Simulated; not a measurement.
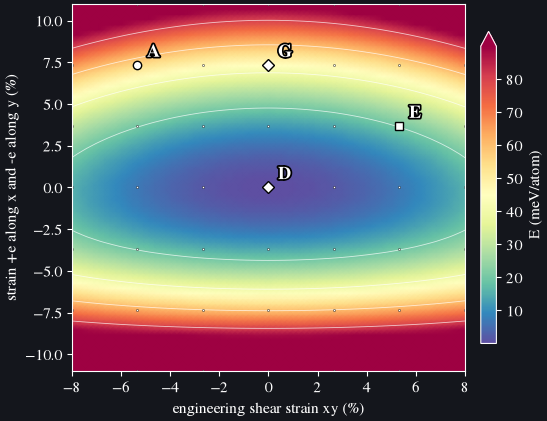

CdTe (P3_121, No. 152; 6 atoms in the cell). 
- The energy is mapped over two homogeneous strains (x along [1 0 0], y along [1 2 0], z along [0 0 1] of the conventional cell).
- The first coordinate is: engineering shear strain xy; the second: strain +e along x and -e along y.
- Nothing is relaxed (fractional coordinates fixed).
- The scan uses a 7 × 7 grid; 28 points were computed and 21 follow by symmetry.
- Points are written as (first, second).
- Energies: meV/atom, counted from the lowest grid point.
- These are results of DFT PBEsol, scalar-relativistic, plane waves, PAW, not measurements. Settings: cutoff 420 eV, k-mesh 9×9×4 in the order of the run's cell vectors, gaussian smearing 0.03 eV, no spin polarisation.

The picture shows a smooth colour map with a few white contour lines, dots at the grid points, one colour for all values above the top of the scale, lettered points. Between grid points the surface is interpolated.

Question: Which space group has the cell at each letter?

Answer: A: P1; D: P3_121; E: P1; G: C2.

Question: What kind of point is each of A, D, E, G: minimum, saddle, maximum or slope?

Answer: A: on a slope; D: minimum; E: on a slope; G: on a slope. (In these two coordinates alone; a stationary point may lie a little off the grid point.)

PAW datasets: the set soft_1.

Run time: the run behind this (6 atoms in its input) needed 22 min of wall time on 4 threads of Arm Neoverse V1. The command was `dft run input.yaml --threads 4 --pin off --max-ram 8192MiB --backend cpu --events-out ev --progress --plain --runs-dir out`. The host was shared, so the time is rough. The program was a development build.
